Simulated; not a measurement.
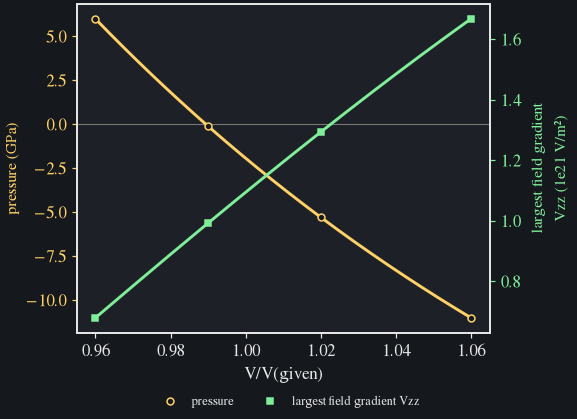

Pressure and largest field gradient Vzz against V/V(given) for SrTiO₃, space group Pm-3m (No. 221).

V(given) is 11.91 Å³/atom.

The pressure falls from 6.0 GPa at V/V(given) 0.96 to −11.0 GPa at 1.06, and changes sign near 0.99. The largest field gradient Vzz rises from 0.679 1e21 V/m² at V/V(given) 0.96 to 1.667 1e21 V/m² at 1.06.

Method: periodic Kohn-Sham DFT of a crystal at fixed atoms, scaled to the stated factor times the given cell; pressure positive in compression. Level: PBEsol.

```csv
setting,value
method,frozen-core PAW
relativity,scalar
k mesh,7×7×7
occupations,Fermi–Dirac
smearing width,0.05 eV
wave cutoff,420 eV
PAW set,soft_2
```

Cell as given: a = 3.905 Å, b = 3.905 Å, c = 3.905 Å, α = 90.00°, β = 90.00°, γ = 90.00°; 5 atoms.

Limits of the calculation: PAW files made with PBE.

Input of one of the runs behind the figure:
```
crystal:
  lattice:
    - [3.9308616808, 0.0, 0.0]
    - [0.0, 3.9308616808, 0.0]
    - [0.0, 0.0, 3.9308616808]
  atoms:
    - { symbol: Sr, position: [0.0, 0.0, 0.0] }
    - { symbol: Ti, position: [0.5, 0.5, 0.5] }
    - { symbol: O, position: [0.0, 0.5, 0.5] }
    - { symbol: O, position: [0.5, 0.0, 0.5] }
    - { symbol: O, position: [0.5, 0.5, 0.0] }
kpoints:
  mp_grid: { grid: [7, 7, 7] }
scf:
  occupations: { method: fermi_dirac, width: 0.05 }
hamiltonian:
  xc: pbesol
  pseudopotentials: { kind: paw }
output:
  forces: true
  stress: true
  eigenvalues: true
  efg: { contact_densities: true }
```

Command:
```bash
dft run input.yaml --threads 2 --pin off --max-ram 8192MiB --backend cpu --events-out ev --progress --plain --runs-dir out
```

Timing: 4 timed runs behind this (inputs of 5 atoms) took 2.6 to 3.2 s of wall time each, on 2 threads of Arm Neoverse V1. The hosts were shared with other jobs. The program was a development build.
